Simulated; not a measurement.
Run report: Ti$_{12}$HO$_{24}$, geometry relaxation (part 1 of 5)

The run: geometry relaxation of Ti$_{12}$HO$_{24}$ (slab, 37 atoms in the cell). Method and program: DFT PBE+D3(BJ), scalar-relativistic, plane waves, PAW, spin-polarised.

The structure derives from an entry of the Crystallography Open Database. The input holds or restrains some coordinates. Figures and captions count atoms from 1; the log counts them from 0 in places.

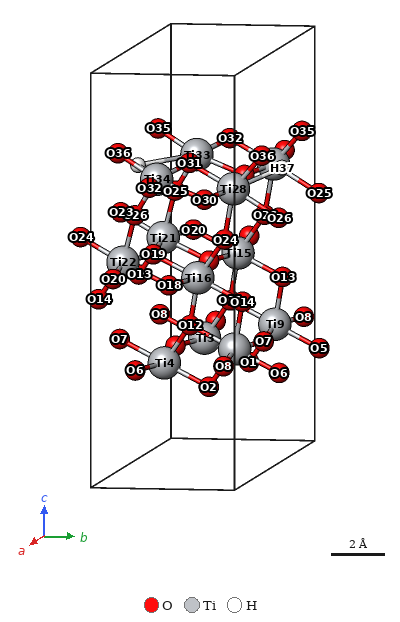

*The structure as given in the input (ball-and-stick view of the cell of the calculation, with the vacuum cut short, seen slightly off an axis; bonded neighbours outside the cell are drawn too; atoms are numbered from 1 in the order of the input). An atom can appear more than once, as a periodic image.*

## Summary

| quantity | value |
| --- | --- |
| outcome | converged under the restraints of the input |
| electrons treated | 289 |
| free energy | −43682.8876 eV |
| work function, top face | 4.19 eV |
| work function, bottom face | 4.65 eV |
| Fermi energy | 0.956 eV |
| gap on the k-point mesh | none (metallic) |
| net moment of the cell | 0.00 μB |
| integrated absolute moment | 0.00 μB |
| final volume | 1106.77 Å³ |
| work function (upper face) | 4.19 eV |
| largest force (length of the vector) at the end, held atoms and coordinates included | 3.880 eV/Å |
| hardware | 8 threads of Arm Neoverse N1, 98 GiB of memory available, shared host |
| wall time | 89 min (CPU time 12 h) |
| peak memory | 8.5 GiB |

## Remarks

Warnings of the run: starting moments were lost or changed; the exchange-correlation potential is rough where the density is thin.

## Input file
```yaml
crystal:
  lattice:
    - [7.5747340274, 0.0, 0.0]
    - [-1.8936835069, 5.146741462, 0.0]
    - [0.0, 0.0, 28.3895227944]
  atoms:
    - { symbol: O, position: [0.1576537217, 0.6306148869, 0.2994062303] }
    - { symbol: O, position: [0.6576537217, 0.6306148869, 0.2994062303] }
    - { symbol: Ti, position: [0.0676893108, 0.2707572432, 0.3252209285] }
    - { symbol: Ti, position: [0.5676893108, 0.2707572432, 0.3252209285] }
    - { symbol: O, position: [0.2995760494, 0.1983041977, 0.3304184101] }
    - { symbol: O, position: [0.7995760494, 0.1983041977, 0.3304184101] }
    - { symbol: O, position: [0.4777248999, 0.9108995995, 0.3510356266] }
    - { symbol: O, position: [0.9777248999, 0.9108995995, 0.3510356266] }
    - { symbol: Ti, position: [0.2096116385, 0.838446554, 0.3562331083] }
    - { symbol: Ti, position: [0.7096116385, 0.838446554, 0.3562331083] }
    - { symbol: O, position: [0.1196472276, 0.4785889103, 0.3820478065] }
    - { symbol: O, position: [0.6196472276, 0.4785889103, 0.3820478065] }
    - { symbol: O, position: [0.2253430325, 0.9013721301, 0.4234549496] }
    - { symbol: O, position: [0.7253430325, 0.9013721301, 0.4234549496] }
    - { symbol: Ti, position: [0.1353786216, 0.5415144864, 0.4492696477] }
    - { symbol: Ti, position: [0.6353786216, 0.5415144864, 0.4492696477] }
    - { symbol: O, position: [0.3672653602, 0.4690614409, 0.4544671293] }
    - { symbol: O, position: [0.8672653602, 0.4690614409, 0.4544671293] }
    - { symbol: O, position: [0.5452995466, 0.1811982635, 0.4745387213] }
    - { symbol: O, position: [0.0452995466, 0.1811982635, 0.4745387213] }
    - { symbol: Ti, position: [0.274782639, 0.0991307327, 0.4789915981] }
    - { symbol: Ti, position: [0.774782639, 0.0991307327, 0.4789915981] }
    - { symbol: O, position: [0.1892029872, 0.7568137693, 0.5070125769] }
    - { symbol: O, position: [0.6892029872, 0.7568137693, 0.5070125769] }
    - { symbol: O, position: [0.2985431333, 0.1941713121, 0.5462770442] }
    - { symbol: O, position: [0.7985431333, 0.1941713121, 0.5462770442] }
    - { symbol: Ti, position: [0.2071024934, 0.8284135288, 0.5791193246] }
    - { symbol: Ti, position: [0.7071024934, 0.8284135288, 0.5791193246] }
    - { symbol: O, position: [0.4387726007, 0.7550934734, 0.5797015723] }
    - { symbol: O, position: [0.9387726007, 0.7550934734, 0.5797015723] }
    - { symbol: O, position: [0.6184374491, 0.4737528633, 0.6078378406] }
    - { symbol: O, position: [0.1184374491, 0.4737528633, 0.6078378406] }
    - { symbol: Ti, position: [0.3428306049, 0.3713246549, 0.6001053025] }
    - { symbol: Ti, position: [0.8428306049, 0.3713246549, 0.6001053025] }
    - { symbol: O, position: [0.2645213336, 0.0580901062, 0.6299384028] }
    - { symbol: O, position: [0.7645213336, 0.0580901062, 0.6299384028] }
    - { symbol: H, position: [0.5145213336, 1.0580901062, 0.5961231109], spin: 1.0 }
basis:
  ecutwfc: 420
kpoints:
  mp_grid: { grid: [4, 5, 1] }
hamiltonian:
  xc: pbe
  dispersion: d3bj
scf:
  occupations: { method: gaussian, width: 0.05 }
output:
  forces: true
  eigenvalues: true
  populations: true
  write_density: true
  write_potential: true
  elf: true
  volumetric_format: npy
magnetization:
  spin_polarized: true
relax:
  adjacent_minimum: "off"
  f_tol: 0.03
  max_steps: 70
  constraints:
    - { sites: [0, 1, 2, 3, 4, 5, 6, 7, 8, 9, 10, 11, 12, 13, 14, 15, 16, 17] }
efield:
  axis: 3
  dipole_correction: true
```

Launch command:
```bash
dft run input.yaml --threads 8 --pin off --max-ram 22528MiB --backend cpu --events-out ev --progress --plain --runs-dir out
```

## Log
```
Engine: dft, aarch64-unknown-linux-gnu
Pseudopotentials: kind: paw
Pseudopotential: O, paw, valence charge 6, recommended cutoff 420 eV (normal), O.paw
Pseudopotential: Ti, paw, valence charge 12, recommended cutoff 420 eV (normal), Ti.paw
Pseudopotential: H, paw, valence charge 1, recommended cutoff 420 eV (normal), H.paw
Functional definition: PBE
  parameter kappa = 0.804
  parameter beta = 0.06672455060314922
  exchange = pbe_x(kappa = kappa, mu = beta*pi^2/3)
  correlation = pbe_c(beta = beta)
Crystal: 37 atoms, lattice volume = 1106.771 Å³
Basis set: ecut = 420 eV, 21607 PW (Γ), exchange–correlation on 108×80×384 points (8 copies of the dense FFT grid, shifted against one another)
Bands: 182, of which v1, the nominal top of the filled ones, is band 145 counted from 1 (144 counted from 0)
Symmetry: 1 space group operations
k-points: 11 of 20 (time reversal used)
Non-local potential: O, projectors of the file, l = 0: 2, l = 1: 2, l = 2: 1
Non-local potential: Ti, projectors of the file, l = 0: 3, l = 1: 2, l = 2: 3, l = 3: 1
Non-local potential: H, projectors of the file, l = 0: 2, l = 1: 1
PAW form: soft (Blöchl's): semilocal exchange-correlation on the pseudo side does not see the compensation charge
PAW one-centre angular grid: O, 110 points (default); XC on 64 Gauss nodes
PAW one-centre angular grid: Ti, 590 points (default); XC on 64 Gauss nodes
PAW one-centre angular grid: H, 110 points (default); XC on 64 Gauss nodes
Initial density: superposition of atomic densities (neutral atoms: chi_scale 0, normalization atom)
Starting moments: Σ|m| = 1 μB on 1 of 37 sites
Initial wavefunctions: pseudopotential atomic-orbital guess
Functional: x = pbe(κ = 0.804, μ = 0.2195149727645171), c = pbe(β = 0.06672455060314922)
SCF iter   1: F=—  HF=-43738.958473 eV  |F-HF|=—  |Δ(HF+E_count)|=         —  Δρ=7.13e-2 (↑7.13e-2 ↓7.05e-2)  dr2=2.39e2  dr2_m=3.73e-2  M=1.000 μB ∫|m|=1.010 μB  β_m=0.30  ethr=3.10e-3  p=0.000 e·Å  D=7.11e-7 V/Å  ΔV_dip=-0.00 eV  dr2_dipole=3.52e-2  V_vac-E_F(+/−)=7.12/7.12 eV  ⟨swp⟩=6.3  Hψ=15958  notcnv=0
efield: sawtooth ramp at fractional position 0.9147 (placed from the atoms, in the widest stretch of the axis that holds none; the zero of the levels goes with the place), width 0.1000; the density the first Hamiltonian is built on has a dipole p = 0.000 e·Å; the dipole correction subtracts the counter field D = 7.11e-7 V/Å, which shifts the + side's vacuum level by -0.00 eV against the − side's; the planar-averaged density in the ramp window peaks in size at 3.8e-6 e/Å³
preconditioner: auto → Resta (q_TF=auto, 2.181 Å⁻¹)  ε∞=2.4  [insulator: Δε(μ)=2.103 eV  Ē_g=12.981 eV  σ=0.050 eV  W_gap=1.00  n_scr=190 (ndim 8)  ℏωp=15.5 eV  f_vac=0.583  D(μ)=0.00/eV (n_scr^D=0)  ε∞_Penn≈2.4  vacuum switching on, ρ_ref=1.2e-2 e/Å³]
spin=Collinear: Resta preconditioning applied to the charge; magnetization (m = ρ↑ − ρ↓) channel mixes plain (no charge-response kernel on spin).
SCF iter   2: F=—  HF=-43682.533269 eV  |F-HF|=—  |Δ(HF+E_count)|=    5.64e1  Δρ=1.93e-2 (↑1.93e-2 ↓1.65e-2)  dr2=1.98e1  dr2_m=2.89e-1  M=0.007 μB ∫|m|=0.366 μB  β_m=0.30  ethr=3.10e-3  p=-0.084 e·Å  D=-1.37e-2 V/Å  ΔV_dip=0.39 eV  dr2_dipole=2.75e0  V_vac-E_F(+/−)=7.19/6.80 eV  ⟨swp⟩=4.0  Hψ=9831  notcnv=0  defer=709  κ⁻¹=1.0e0(r=1)
preconditioner: auto → LDOS  [metal: Δε(μ)=0.013 eV  Ē_g=9.827 eV  σ=0.050 eV  W_gap=0.14  n_scr=190 (ndim 8)  ℏωp=15.5 eV  f_vac=0.586  D(μ)=9.69/eV (n_scr^D=40)]
spin=Collinear: LDOS preconditioning applied to the charge; magnetization (m = ρ↑ − ρ↓) channel mixes plain (no charge-response kernel on spin).
SCF iter   3: F=—  HF=-43681.073061 eV  |F-HF|=—  |Δ(HF+E_count)|=    1.46e0  Δρ=1.26e-2 (↑1.26e-2 ↓1.18e-2)  dr2=5.90e0  dr2_m=5.36e-2  M=1.000 μB ∫|m|=1.035 μB  β_m=1.00  ethr=3.10e-3  p=0.154 e·Å  D=2.51e-2 V/Å  ΔV_dip=-0.71 eV  dr2_dipole=1.74e-1  V_vac-E_F(+/−)=5.74/6.46 eV  ⟨swp⟩=4.0  Hψ=5842  notcnv=0  defer=658  κ⁻¹=1.1e-1(r=2)
SCF iter   4: F=—  HF=-43680.392048 eV  |F-HF|=—  |Δ(HF+E_count)|=   6.81e-1  Δρ=8.65e-3 (↑8.65e-3 ↓8.27e-3)  dr2=2.00e0  dr2_m=1.11e-2  M=1.000 μB ∫|m|=1.041 μB  β_m=1.00  ethr=2.04e-3  p=0.073 e·Å  D=1.20e-2 V/Å  ΔV_dip=-0.34 eV  dr2_dipole=8.72e-2  V_vac-E_F(+/−)=5.50/5.84 eV  ⟨swp⟩=3.0  Hψ=5117  notcnv=0  defer=665  κ⁻¹=6.8e-3(r=3)
SCF iter   5: F=—  HF=-43680.246726 eV  |F-HF|=—  |Δ(HF+E_count)|=   1.45e-1  Δρ=5.43e-3 (↑5.43e-3 ↓5.18e-3)  dr2=7.82e-1  dr2_m=3.50e-3  M=0.954 μB ∫|m|=0.994 μB  β_m=1.00  ethr=6.93e-4  p=0.025 e·Å  D=4.11e-3 V/Å  ΔV_dip=-0.12 eV  dr2_dipole=3.01e-2  V_vac-E_F(+/−)=5.13/5.25 eV  ⟨swp⟩=4.1  Hψ=3885  notcnv=0  defer=665  κ⁻¹=1.8e-3(r=4)
SCF iter   6: F=—  HF=-43680.270704 eV  |F-HF|=—  |Δ(HF+E_count)|=   2.40e-2  Δρ=4.31e-3 (↑4.31e-3 ↓1.95e-3)  dr2=7.32e-1  dr2_m=3.75e-2  M=0.560 μB ∫|m|=0.621 μB  β_m=0.30  ethr=2.71e-4  p=-0.008 e·Å  D=-1.31e-3 V/Å  ΔV_dip=0.04 eV  dr2_dipole=1.46e-1  V_vac-E_F(+/−)=4.71/4.67 eV  ⟨swp⟩=5.7  Hψ=6898  notcnv=0  defer=662  κ⁻¹=4.5e-4(r=5)
SCF iter   7: F=—  HF=-43680.252599 eV  |F-HF|=—  |Δ(HF+E_count)|=   1.81e-2  Δρ=1.25e-3 (↑1.25e-3 ↓1.13e-3)  dr2=5.20e-2  dr2_m=3.53e-4  M=0.817 μB ∫|m|=0.858 μB  β_m=1.00  ethr=2.53e-4  p=0.040 e·Å  D=6.55e-3 V/Å  ΔV_dip=-0.19 eV  dr2_dipole=9.08e-4  V_vac-E_F(+/−)=4.59/4.78 eV  ⟨swp⟩=4.5  Hψ=4891  notcnv=0  defer=657  κ⁻¹=2.9e-4(r=6)
SCF iter   8: F=—  HF=-43680.254964 eV  |F-HF|=—  |Δ(HF+E_count)|=   2.36e-3  Δρ=7.90e-4 (↑7.90e-4 ↓7.58e-4)  dr2=2.62e-2  dr2_m=2.71e-4  M=0.846 μB ∫|m|=0.886 μB  β_m=1.00  ethr=1.80e-5  p=0.038 e·Å  D=6.21e-3 V/Å  ΔV_dip=-0.18 eV  dr2_dipole=1.34e-3  V_vac-E_F(+/−)=4.56/4.74 eV  ⟨swp⟩=2.0  Hψ=5661  notcnv=0  defer=657  κ⁻¹=5.0e-5(r=7)
SCF iter   9: F=—  HF=-43680.256617 eV  |F-HF|=—  |Δ(HF+E_count)|=   1.65e-3  Δρ=5.28e-4 (↑5.28e-4 ↓4.59e-4)  dr2=9.42e-3  dr2_m=2.96e-5  M=0.833 μB ∫|m|=0.875 μB  β_m=1.00  ethr=9.06e-6  p=0.039 e·Å  D=6.44e-3 V/Å  ΔV_dip=-0.18 eV  dr2_dipole=1.42e-4  V_vac-E_F(+/−)=4.59/4.77 eV  ⟨swp⟩=2.3  Hψ=5152  notcnv=0  defer=657  κ⁻¹=7.5e-6(r=8)
SCF iter  10: F=—  HF=-43680.257493 eV  |F-HF|=—  |Δ(HF+E_count)|=   8.76e-4  Δρ=3.90e-4 (↑3.90e-4 ↓3.68e-4)  dr2=5.26e-3  dr2_m=8.18e-5  M=0.843 μB ∫|m|=0.887 μB  β_m=1.00  ethr=3.26e-6  p=0.036 e·Å  D=5.84e-3 V/Å  ΔV_dip=-0.17 eV  dr2_dipole=1.89e-4  V_vac-E_F(+/−)=4.60/4.77 eV  ⟨swp⟩=2.2  Hψ=4978  notcnv=0  defer=657  κ⁻¹=1.9e-5(r=8)
SCF iter  11: F=—  HF=-43680.257686 eV  |F-HF|=—  |Δ(HF+E_count)|=   1.93e-4  Δρ=2.79e-4 (↑2.79e-4 ↓2.51e-4)  dr2=2.82e-3  dr2_m=8.81e-6  M=0.835 μB ∫|m|=0.882 μB  β_m=1.00  ethr=1.82e-6  p=0.029 e·Å  D=4.67e-3 V/Å  ΔV_dip=-0.13 eV  dr2_dipole=7.89e-5  V_vac-E_F(+/−)=4.62/4.75 eV  ⟨swp⟩=2.0  Hψ=5070  notcnv=0  defer=656  κ⁻¹=1.9e-4(r=8)
SCF iter  12: F=—  HF=-43680.257916 eV  |F-HF|=—  |Δ(HF+E_count)|=   2.30e-4  Δρ=2.05e-4 (↑2.05e-4 ↓1.98e-4)  dr2=1.59e-3  dr2_m=7.68e-6  M=0.838 μB ∫|m|=0.885 μB  β_m=1.00  ethr=9.75e-7  p=0.027 e·Å  D=4.38e-3 V/Å  ΔV_dip=-0.12 eV  dr2_dipole=8.22e-5  V_vac-E_F(+/−)=4.62/4.75 eV  ⟨swp⟩=2.0  Hψ=4829  notcnv=0  defer=656  κ⁻¹=7.5e-5(r=8)
SCF iter  13: F=—  HF=-43680.258161 eV  |F-HF|=—  |Δ(HF+E_count)|=   2.45e-4  Δρ=1.52e-4 (↑1.52e-4 ↓1.32e-4)  dr2=7.61e-4  dr2_m=2.17e-5  M=0.844 μB ∫|m|=0.892 μB  β_m=1.00  ethr=5.50e-7  p=0.027 e·Å  D=4.48e-3 V/Å  ΔV_dip=-0.13 eV  dr2_dipole=5.60e-6  V_vac-E_F(+/−)=4.62/4.75 eV  ⟨swp⟩=2.0  Hψ=4919  notcnv=0  defer=656  κ⁻¹=3.9e-5(r=8)
SCF iter  14: F=—  HF=-43680.258370 eV  |F-HF|=—  |Δ(HF+E_count)|=   2.10e-4  Δρ=1.19e-4 (↑1.19e-4 ↓8.10e-5)  dr2=4.57e-4  dr2_m=1.59e-5  M=0.846 μB ∫|m|=0.896 μB  β_m=1.00  ethr=2.63e-7  p=0.029 e·Å  D=4.67e-3 V/Å  ΔV_dip=-0.13 eV  dr2_dipole=2.72e-7  V_vac-E_F(+/−)=4.62/4.75 eV  ⟨swp⟩=2.0  Hψ=5088  notcnv=0  defer=656  κ⁻¹=1.1e-4(r=8)
SCF iter  15: F=—  HF=-43680.258407 eV  |F-HF|=—  |Δ(HF+E_count)|=   3.72e-5  Δρ=8.07e-5 (↑8.07e-5 ↓5.64e-5)  dr2=2.34e-4  dr2_m=2.75e-6  M=0.843 μB ∫|m|=0.893 μB  β_m=1.20  ethr=1.58e-7  p=0.029 e·Å  D=4.72e-3 V/Å  ΔV_dip=-0.13 eV  dr2_dipole=2.81e-5  V_vac-E_F(+/−)=4.62/4.75 eV  ⟨swp⟩=2.0  Hψ=5018  notcnv=0  defer=656
Mixer restart at iter 15: flushing history
spin-set hold released at iteration 15 (site moments contracting): the magnetisation degrees of freedom join the quasi-Newton model from the next iteration; the mixer history was flushed
SCF iter  16: F=—  HF=-43680.258420 eV  |F-HF|=—  |Δ(HF+E_count)|=   1.29e-5  Δρ=6.40e-5 (↑6.40e-5 ↓5.74e-5)  dr2=1.68e-4  dr2_m=1.74e-6  M=0.846 μB ∫|m|=0.897 μB  β_m=0.46  ethr=8.10e-8  p=0.029 e·Å  D=4.74e-3 V/Å  ΔV_dip=-0.13 eV  dr2_dipole=5.83e-6  V_vac-E_F(+/−)=4.62/4.75 eV  ⟨swp⟩=2.0  Hψ=4160  notcnv=0  defer=656
density mixer auto → msr1: a metal under ldos (density of states about μ 0.53 of a free-electron gas's, 190 screened modes)
SCF iter  17: F=—  HF=-43680.258447 eV  |F-HF|=—  |Δ(HF+E_count)|=   2.66e-5  Δρ=6.78e-5 (↑6.78e-5 ↓5.57e-5)  dr2=1.95e-4  dr2_m=4.28e-6  M=0.849 μB ∫|m|=0.901 μB  β_m=0.50  ethr=5.82e-8  p=0.029 e·Å  D=4.77e-3 V/Å  ΔV_dip=-0.14 eV  dr2_dipole=1.45e-6  V_vac-E_F(+/−)=4.62/4.75 eV  ⟨swp⟩=2.0  Hψ=4412  notcnv=0  defer=656
SCF iter  18: F=—  HF=-43680.258457 eV  |F-HF|=—  |Δ(HF+E_count)|=   1.05e-5  Δρ=6.95e-5 (↑6.95e-5 ↓5.03e-5)  dr2=2.18e-4  dr2_m=4.05e-6  M=0.851 μB ∫|m|=0.903 μB  β_m=0.67  ethr=5.82e-8  p=0.029 e·Å  D=4.79e-3 V/Å  ΔV_dip=-0.14 eV  dr2_dipole=8.48e-6  V_vac-E_F(+/−)=4.62/4.75 eV  ⟨swp⟩=2.0  Hψ=5008  notcnv=0  defer=656
SCF iter  19: F=—  HF=-43680.258465 eV  |F-HF|=—  |Δ(HF+E_count)|=   7.77e-6  Δρ=6.61e-5 (↑6.61e-5 ↓4.93e-5)  dr2=2.22e-4  dr2_m=1.76e-6  M=0.852 μB ∫|m|=0.904 μB  β_m=0.70  ethr=5.82e-8  p=0.029 e·Å  D=4.77e-3 V/Å  ΔV_dip=-0.14 eV  dr2_dipole=1.09e-5  V_vac-E_F(+/−)=4.62/4.75 eV  ⟨swp⟩=2.0  Hψ=4368  notcnv=0  defer=656
SCF iter  20: F=—  HF=-43680.258469 eV  |F-HF|=—  |Δ(HF+E_count)|=   4.06e-6  Δρ=6.09e-5 (↑6.09e-5 ↓5.46e-5)  dr2=1.94e-4  dr2_m=3.84e-7  M=0.852 μB ∫|m|=0.904 μB  β_m=0.54  ethr=5.82e-8  p=0.029 e·Å  D=4.77e-3 V/Å  ΔV_dip=-0.14 eV  dr2_dipole=5.09e-6  V_vac-E_F(+/−)=4.62/4.75 eV  ⟨swp⟩=2.0  Hψ=4949  notcnv=0  defer=656
SCF iter  21: F=—  HF=-43680.258453 eV  |F-HF|=—  |Δ(HF+E_count)|=   1.61e-5  Δρ=4.33e-5 (↑3.12e-5 ↓4.33e-5)  dr2=5.55e-5  dr2_m=4.71e-6  M=0.849 μB ∫|m|=0.902 μB  β_m=0.60  ethr=5.82e-8  p=0.029 e·Å  D=4.75e-3 V/Å  ΔV_dip=-0.13 eV  dr2_dipole=6.18e-6  V_vac-E_F(+/−)=4.62/4.75 eV  ⟨swp⟩=2.0  Hψ=4945  notcnv=0  defer=656
SCF iter  22: F=—  HF=-43680.258465 eV  |F-HF|=—  |Δ(HF+E_count)|=   1.19e-5  Δρ=3.92e-5 (↑3.27e-5 ↓3.92e-5)  dr2=6.53e-5  dr2_m=5.52e-6  M=0.848 μB ∫|m|=0.902 μB  β_m=0.65  ethr=1.92e-8  p=0.029 e·Å  D=4.76e-3 V/Å  ΔV_dip=-0.14 eV  dr2_dipole=1.44e-5  V_vac-E_F(+/−)=4.62/4.75 eV  ⟨swp⟩=2.0  Hψ=5005  notcnv=0  defer=656
SCF iter  23: F=—  HF=-43680.258478 eV  |F-HF|=—  |Δ(HF+E_count)|=   1.28e-5  Δρ=3.43e-5 (↑2.86e-5 ↓3.43e-5)  dr2=4.82e-5  dr2_m=2.47e-6  M=0.848 μB ∫|m|=0.902 μB  β_m=0.58  ethr=1.92e-8  p=0.030 e·Å  D=4.83e-3 V/Å  ΔV_dip=-0.14 eV  dr2_dipole=6.88e-6  V_vac-E_F(+/−)=4.62/4.75 eV  ⟨swp⟩=2.0  Hψ=4974  notcnv=0  defer=656
SCF iter  24: F=—  HF=-43680.258482 eV  |F-HF|=—  |Δ(HF+E_count)|=   4.04e-6  Δρ=2.65e-5 (↑1.84e-5 ↓2.65e-5)  dr2=2.87e-5  dr2_m=1.06e-6  M=0.849 μB ∫|m|=0.902 μB  β_m=0.51  ethr=1.67e-8  p=0.030 e·Å  D=4.87e-3 V/Å  ΔV_dip=-0.14 eV  dr2_dipole=4.31e-6  V_vac-E_F(+/−)=4.61/4.75 eV  ⟨swp⟩=2.0  Hψ=4977  notcnv=0  defer=656
SCF iter  25: F=—  HF=-43680.258486 eV  |F-HF|=—  |Δ(HF+E_count)|=   3.87e-6  Δρ=1.76e-5 (↑1.22e-5 ↓1.76e-5)  dr2=9.68e-6  dr2_m=1.79e-7  M=0.850 μB ∫|m|=0.903 μB  β_m=0.49  ethr=7.79e-9  p=0.030 e·Å  D=4.97e-3 V/Å  ΔV_dip=-0.14 eV  dr2_dipole=4.75e-9  V_vac-E_F(+/−)=4.61/4.75 eV  ⟨swp⟩=21.7  Hψ=43300  notcnv=0
SCF iter  26: F=-43680.258491 eV  HF=-43680.258488 eV  |F-HF|=2.53e-6  |Δ(HF+E_count)|=   2.52e-6  Δρ=1.52e-5 (↑1.23e-5 ↓1.52e-5)  dr2=8.97e-6  dr2_m=1.11e-7  M=0.850 μB ∫|m|=0.904 μB  ethr=3.35e-9  p=0.030 e·Å  D=4.96e-3 V/Å  ΔV_dip=-0.14 eV  dr2_dipole=8.06e-8  V_vac-E_F(+/−)=4.61/4.75 eV  ⟨swp⟩=12.0  Hψ=33346  notcnv=0
SCF 1 converged in 26 iterations: F = -43680.258491 eV  dr2 = 8.97e-6
  greatest PAW one-centre occupation: 0.999 electrons in one spin orbital (limit 2), on the Ti atom at site 21 (counted from 0), in its partial waves of l = 0
relax step   1: F+E_penalty+E_count = -43680.25849069 eV  Δ(F+E_penalty+E_count) = +0.000e0 eV  max|allowed force component| = 1.122e0 eV/Å  Δτ_max = 0.0000 Å  (26 SCF iters, dr2 threshold 2.25e-5 eV, accepted)
Initial density: handed on by an earlier stage of this run
Starting moments: Σ|m| = 1 μB on 1 of 37 sites; this step starts from the density that it was given
Initial wavefunctions: those handed on with the density
iter 1 solved again at ethr=5.37e-5 eV; its pass at ethr=3.10e-3 eV (dr2=1.55e-1 eV) is discarded
```
